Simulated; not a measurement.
# Calculations on RbBr

## 1. Vibrations

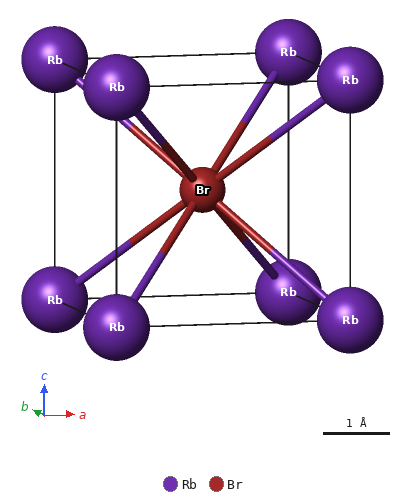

Lattice vibrations of a crystal of RbBr relaxed at 13 GPa, space group Pm-3m (No. 221), at the zone centre. The picture is a ball-and-stick view of the cell of the calculation, seen slightly off an axis.

All numbers below come from DFT PBE, scalar-relativistic, plane waves, PAW. (plane-wave cutoff 420 eV; k-point mesh 6 × 6 × 6; occupations fixed; target pressure 13 GPa; no spin polarisation)

Frequencies are those without the non-analytic (LO–TO) term.

List the optical modes.

The calculation's cell holds 2 atoms, so there are 3 optical modes, in 1 level. The optical modes span T₁u. No level is unstable.

```csv
level,symmetry,frequency (cm⁻¹),activity
1,T₁u,152,infrared-active
```

The displacement patterns (one member of each degenerate set):

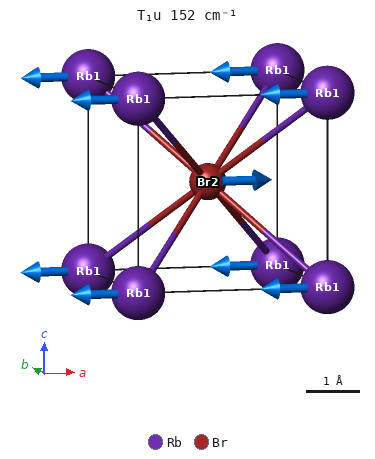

## 2. Vibrations

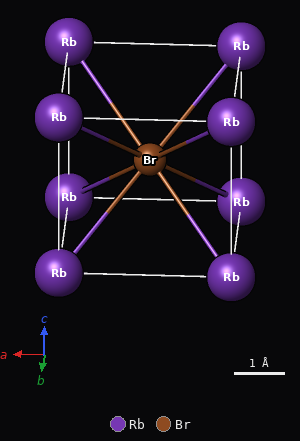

Lattice vibrations of a crystal of RbBr relaxed at 31 GPa, at the zone centre. The picture is a ball-and-stick view of the cell of the calculation, seen from a free direction.

Computed with an electronic-structure code, DFT PBE, scalar-relativistic, plane waves, PAW. Settings: plane-wave cutoff 420 eV; k-point mesh 6 × 6 × 6; occupations fixed; target pressure 31 GPa; no spin polarisation.

Frequencies are those without the non-analytic (LO–TO) term.

Question: List the optical modes.

Answer: The calculation's cell holds 2 atoms, so there are 3 optical modes, in 1 level. The optical modes span T₁u. No level is unstable.

```tsv
level	symmetry	frequency (cm⁻¹)	activity
1	T₁u	208	infrared-active
```

The displacement patterns (one member of each degenerate set):

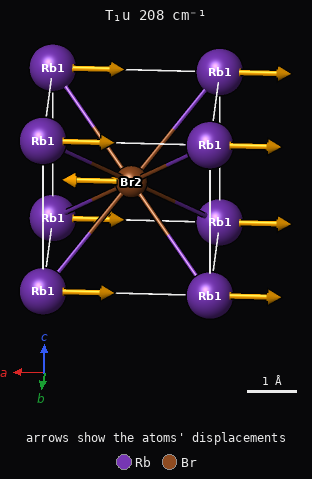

## 3. One mode

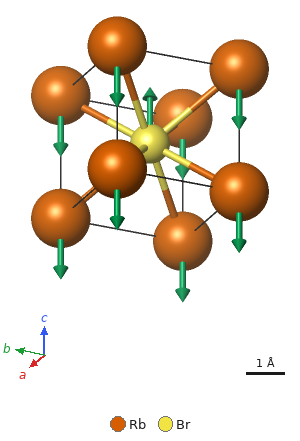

One vibrational mode of solid RbBr relaxed at 21 GPa at the zone centre. Displacements are drawn as green arrows; their common scale and sign are arbitrary. The picture is a ball-and-stick view of the cell of the calculation, seen from a free direction.

Computed with an electronic-structure code, DFT PBE, scalar-relativistic, plane waves, PAW. Set-up: plane-wave cutoff 420 eV; k-point mesh 6 × 6 × 6; occupations fixed; target pressure 21 GPa; no spin polarisation.

Frequencies are those without the non-analytic (LO–TO) term.

Give the symmetry, activity and frequency of this mode.

This is the T₁u mode (triply degenerate; one member of the set is drawn) at 181 cm⁻¹, the only optical level, infrared-active by symmetry. The Br sublattice moves against the Rb sublattice, along c; the kinetic energy is shared as Br 52 %, Rb 48 %. Its infrared intensity is 2.5 (D/Å)²/amu for the set. The value is the transverse one; the longitudinal partner lies at 207 cm⁻¹.

## 4. One mode

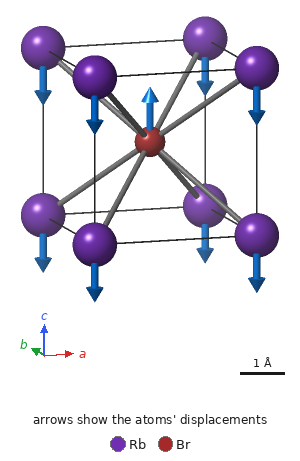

One vibrational mode of a crystal of RbBr relaxed at 5 GPa at the zone centre. Displacements are drawn as blue arrows; their common scale and sign are arbitrary. A ball-and-stick model of the cell of the calculation, seen slightly off an axis.

Theory: DFT PBE, scalar-relativistic, plane waves, PAW. (plane-wave cutoff 420 eV; k-point mesh 6 × 6 × 6; occupations fixed; target pressure 5 GPa; no spin polarisation)

Frequencies are those without the non-analytic (LO–TO) term.

### Give the symmetry, activity and frequency of this mode.

This is the T₁u mode (triply degenerate; one member of the set is drawn) at 110 cm⁻¹, the only optical level, infrared-active by symmetry. The Br sublattice moves against the Rb sublattice, along c; the kinetic energy is shared as Br 52 %, Rb 48 %. Its infrared intensity is 2.5 (D/Å)²/amu for the set. The value is the transverse one; the longitudinal partner lies at 147 cm⁻¹.

## 5. Softest mode

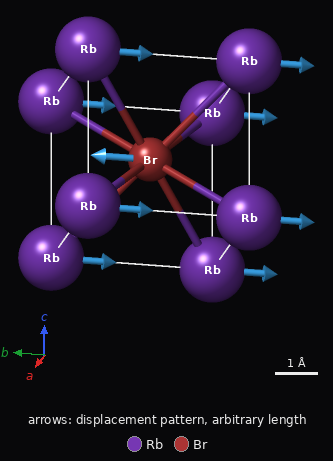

The lowest optical mode of crystalline RbBr, space group Pm-3m (No. 221), at the zone centre. The blue arrows give the relative displacements of the atoms. Style: ball-and-stick. Shown: the cell of the calculation, from a free direction.

Theory: DFT LDA, scalar-relativistic, plane waves, PAW.

The input:
```yaml
crystal:
  lattice:
    - [3.9675087118, 0.0, 0.0]
    - [0.0, 3.9675087118, 0.0]
    - [0.0, 0.0, 3.9675087118]
  atoms:
    - { symbol: Rb, position: [0.0, 0.0, 0.0] }
    - { symbol: Br, position: [0.5, 0.5, 0.5] }
basis:
  ecutwfc: 420
kpoints:
  mp_grid: { grid: [6, 6, 6] }
hamiltonian:
  xc: lda
scf:
  occupations: { method: fixed }
output:
  eigenvalues: true
phonons:
  method: dfpt
  dielectric: true
  rigid_motions: translations
  eigenvectors: true
```

Frequencies are those without the non-analytic (LO–TO) term.

### Is this crystal at a minimum with respect to the drawn distortion?

Yes: this softest mode has a real frequency, and so have all others here. That speaks for this wave vector alone: the rest of the zone isn't judged here. This is the T₁u mode (triply degenerate; one member of the set is drawn) at 2.66 THz, the only optical level, infrared-active by symmetry. The Br sublattice moves against the Rb sublattice, along b; the kinetic energy is shared as Br 52 %, Rb 48 %. Its infrared intensity is 2.5 (D/Å)²/amu for the set. The value is the transverse one; the longitudinal partner lies at 130 cm⁻¹.

## 6. Softest mode

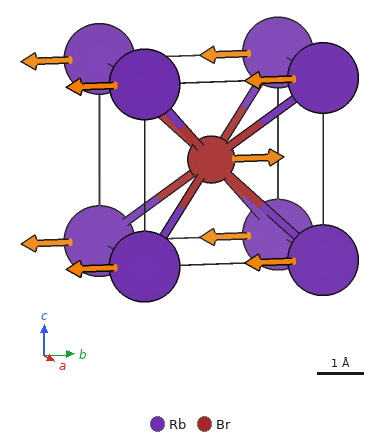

The lowest optical mode of solid RbBr relaxed at 2 GPa, space group Pm-3m (No. 221), at the zone centre. Displacements are drawn as orange arrows; their common scale and sign are arbitrary. Style: ball-and-stick. Shown: the cell of the calculation, slightly off an axis.

All numbers below come from an electronic-structure code, DFT PBE, scalar-relativistic, plane waves, PAW. Set-up: plane-wave cutoff 420 eV; k-point mesh 6 × 6 × 6; occupations fixed; target pressure 2 GPa; no spin polarisation.

Frequencies are those without the non-analytic (LO–TO) term.

Is the structure stable against all modes at this point?

Answer. Yes: this softest mode has a real frequency, and so have all others here. That speaks for this wave vector alone: the rest of the zone isn't judged here. This is the T₁u mode (triply degenerate; one member of the set is drawn) at 86 cm⁻¹, the only optical level, infrared-active by symmetry. The Br sublattice moves against the Rb sublattice, along b; the kinetic energy is shared as Br 52 %, Rb 48 %. Its infrared intensity is 2.6 (D/Å)²/amu for the set. The value is the transverse one; the longitudinal partner lies at 129 cm⁻¹.

Wall-clock times: PBE phonon run (5 runs), 13 to 20 s each; LDA phonon run, 17 s. They ran on one thread (processor not recorded). Each time covers all that its run computed. The program was a development build.
